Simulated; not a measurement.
System: CdI2-type SnSe₂, space group P-3m1, 3 atoms in the cell, relaxed with r2SCAN+rVV10.

```
Sn Se
1.0
     3.82516    0.00000    0.00000
    -1.91258    3.31269    0.00000
     0.00000    0.00000    6.22706
Sn Se
1 2
Direct
  0.00000 0.00000 0.00000
  0.33333 0.66667 0.25308
  0.66667 0.33333 0.74692
```

Method: PBE, built-in PAW set, no spin polarisation, no spin-orbit coupling, 12×12×4 k mesh, 420 eV cutoff, Fermi-Dirac smearing of 0.02 eV.

What will the band structure and density of states look like? The path is Γ–M–K–Γ–A–L–H–A|L–M|H–K.

The bands leave a gap. The gap along this path is 0.67 eV and indirect, from the valence-band top between K and Γ to the conduction-band bottom between L and M; the smallest direct gap is 1.13 eV, at Γ. At L the lowest conduction band lies only 0.07 eV higher. The top valence band spans 1.5 eV and the lowest conduction band 1.8 eV. The direct gaps are 2.79 eV at K, 1.13 eV at Γ and 2.58 eV at A. Within the window shown, the tallest peak of the filled states lies 0.5 eV under the valence-band top, at about 3.7 states per eV and cell.

Spin-orbit coupling is left out, which matters for Sn and Se. LDA, GGA and most meta-GGA functionals understate gaps.

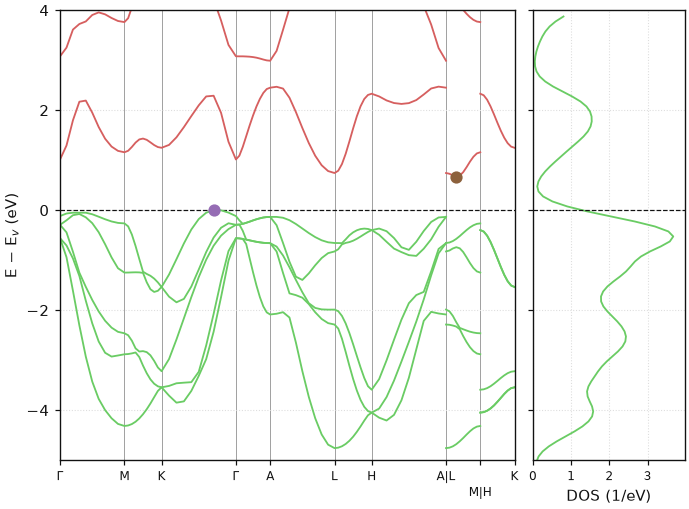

Band structure and density of states. Energies are counted from the top of the valence band. The DOS curve is built from the levels of the k mesh with Gaussians 0.55 eV wide, which also blur the band edges; ripples of that width can come from the mesh.

The PBE band structure behind this (3 atoms in its input) took 8.4 s (wall time) on 2 threads of Intel Xeon Platinum 8488C (Sapphire Rapids). The command was `dft run input.yaml --threads 2 --pin off --max-ram 2211MiB --backend cpu --events-out ev --progress --plain --runs-dir out`. The host was shared, so the time is rough. The program was a development build.
